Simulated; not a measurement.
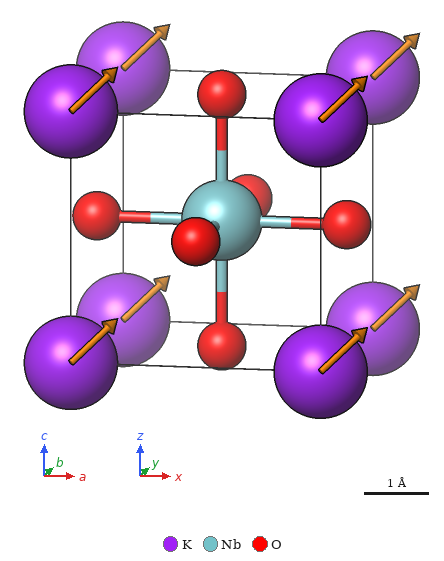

A crystal of KNbO₃ (Pm-3m): the whole K sublattice is shifted rigidly, along Cartesian [1 1 1], all else fixed. The picture shows the reference cell. The orange arrows give the direction of positive displacement. A ball-and-stick model of the cell of the calculation, seen slightly off an axis.

Level of theory: DFT PBE, scalar-relativistic, plane waves, PAW. (plane-wave cutoff 420 eV; k-point mesh 8 × 8 × 8; occupations gaussian; smearing width 0.05 eV; no spin polarisation). Energies (free energies at the smearing named) are counted from the cell as listed in its source, which wasn't relaxed.

The input:
```yaml
crystal:
  lattice:
    - [4.02918278, 0.0, 0.0]
    - [0.0, 4.02918278, 0.0]
    - [0.0, 0.0, 4.02918278]
  atoms:
    - { symbol: K, position: [0.0, 0.0, 0.0] }
    - { symbol: Nb, position: [0.5, 0.5, 0.5] }
    - { symbol: O, position: [0.0, 0.5, 0.5] }
    - { symbol: O, position: [0.5, 0.0, 0.5] }
    - { symbol: O, position: [0.5, 0.5, 0.0] }
basis:
  ecutwfc: 420
kpoints:
  mp_grid: { grid: [8, 8, 8] }
hamiltonian:
  xc: pbe
scf:
  occupations: { method: gaussian, width: 0.05 }
output:
  forces: true
  stress: true
  eigenvalues: true
```

### Give the energy at each point (the displacement: −0.100, −0.050, 0.000, 0.025, 0.075 Å).

| displacement (Å) | ΔE (meV/cell) |
| --- | --- |
| −0.100 | 18.2 |
| −0.050 | 4.5 |
| 0.000 | 0.0 |
| 0.025 | 1.1 |
| 0.075 | 10.2 |

The lowest computed point lies at the displacement 0.00 Å (0.0 meV/cell). At the ends of the scan the energy is 18.2 meV/cell (−0.10 Å) and 10.2 meV/cell (0.075 Å). The curvature at zero is about 3.6 eV/Å² per cell. The distortion takes the space group from Pm-3m to R3m.

Timing: 5 of the runs behind this (PBE single point; inputs of 5 atoms) needed 6.2 to 19 s of wall time each (median 19 s), on one thread (processor not recorded). The program was a development build.
